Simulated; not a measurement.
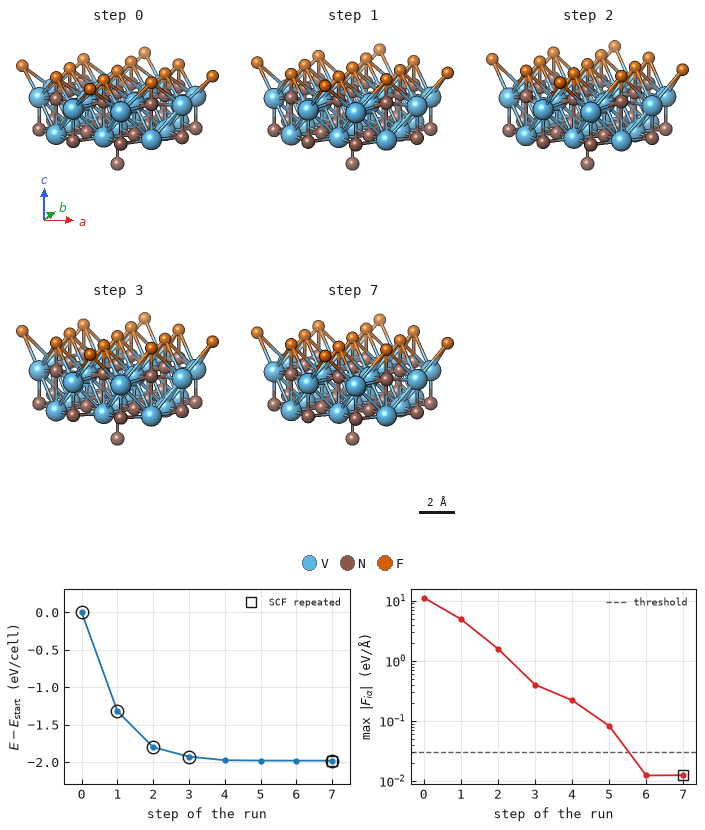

Frames of a constrained relaxation of a slab of composition V4N4F (cut from the Fm-3m phase), marked on the history of the run. Style: ball-and-stick. Shown: the atoms within 5.8 Å of the atom that moves most (axes of the 3 × 2 repeat of the cell, outlined in the plane, without the vacuum), slightly off an axis.

Case: F put at a top N site. The slab is the (1 0 0) face of VN with F on it. 4 atoms are held fixed.

Method: DFT PBEsol, scalar-relativistic, plane waves, PAW.

Input file:
```yaml
crystal:
  lattice:
    - [2.8799338752, 0.0, 0.0]
    - [0.0, 2.8799338752, 0.0]
    - [0.0, 0.0, 25.1092623175]
  atoms:
    - { symbol: V, position: [0.5, 0.5, 0.3385204987] }
    - { symbol: "N", position: [0.0, 0.0, 0.3385204987] }
    - { symbol: V, position: [0.0, 0.0, 0.4196228722] }
    - { symbol: "N", position: [0.5, 0.5, 0.4196228722] }
    - { symbol: V, position: [0.5, 0.5, 0.5042346053] }
    - { symbol: "N", position: [0.0, 0.0, 0.5018466472] }
    - { symbol: V, position: [0.0, 0.0, 0.5773566253] }
    - { symbol: "N", position: [0.5, 0.5, 0.5875627221] }
    - { symbol: F, position: [0.5, 0.5, 0.6385399266] }
basis:
  ecutwfc: 420
kpoints:
  mp_grid: { grid: [10, 10, 1] }
hamiltonian:
  xc: pbesol
scf:
  occupations: { method: gaussian, width: 0.1 }
output:
  forces: true
  eigenvalues: true
  write_density: true
  write_potential: true
  elf: true
  volumetric_format: npy
relax:
  adjacent_minimum: "off"
  f_tol: 0.03
  max_steps: 70
  constraints: [{ sites: [0, 1, 2, 3] }]
efield:
  axis: 3
  dipole_correction: true
  ramp_width: 0.04
```

Launched with:
```bash
dft run input.yaml --threads 2 --pin off --max-ram 5120MiB --backend cpu --events-out ev --progress --plain --runs-dir out
```

Q: Describe the path.

A: After 6 accepted moves (7 points after the start) the energy has fallen by 1.978 eV per cell of the calculation. Largest force component: 11 eV/Å at the start, 0.012 eV/Å at the end. 1 step only repeated the SCF at the same geometry. The largest move is that of F9, 0.48 Å along the normal (+c). By element the largest moves are F 0.48 Å, V 0.07 Å, N 0.01 Å. The cell doesn't change. Near-neighbour distances that change, for instance: N8–F9 1.280 → 1.769 Å, V7–F9 2.551 → 2.836 Å, V5–V7 2.742 → 2.820 Å, N4–V5 2.125 → 2.051 Å. Bond angles that change, for instance: V7–N8–V7 165.7° → 168.5°. From step 0 to 1: F9 moves most (0.19 Å), energy −1.319 eV per cell of the calculation. From step 1 to 2: F9 moves most (0.19 Å), energy −0.480 eV per cell of the calculation. From step 2 to 3: F9 moves most (0.18 Å), energy −0.125 eV per cell of the calculation. From step 3 to 7: N8 moves most (0.19 Å), energy −53.4 meV per cell of the calculation.

```json
{"step": "0", "E − E(0), meV/atom": "0.00", "largest force component, eV/Å": "11.2663", "note": ""}
{"step": "1", "E − E(0), meV/atom": "-146.58", "largest force component, eV/Å": "4.9511", "note": ""}
{"step": "2", "E − E(0), meV/atom": "-199.97", "largest force component, eV/Å": "1.5924", "note": ""}
{"step": "3", "E − E(0), meV/atom": "-213.87", "largest force component, eV/Å": "0.4014", "note": ""}
{"step": "4", "E − E(0), meV/atom": "-219.18", "largest force component, eV/Å": "0.2209", "note": ""}
{"step": "5", "E − E(0), meV/atom": "-219.71", "largest force component, eV/Å": "0.0827", "note": ""}
{"step": "6", "E − E(0), meV/atom": "-219.81", "largest force component, eV/Å": "0.0123", "note": ""}
{"step": "7", "E − E(0), meV/atom": "-219.81", "largest force component, eV/Å": "0.0125", "note": "same geometry, SCF repeated"}
```

Limits of the set-up: the cell has an odd number of electrons but was run without spin polarisation; the periodic images lie only 2.9 Å apart, so the values are limited by the cell's size.

Cost: the PBEsol relaxation behind this (9 atoms in its input) took 29 s on 2 threads of AMD EPYC 9R45 (Zen 5), with a peak memory of 0.57 GiB. The host was shared, and the program was a development build.
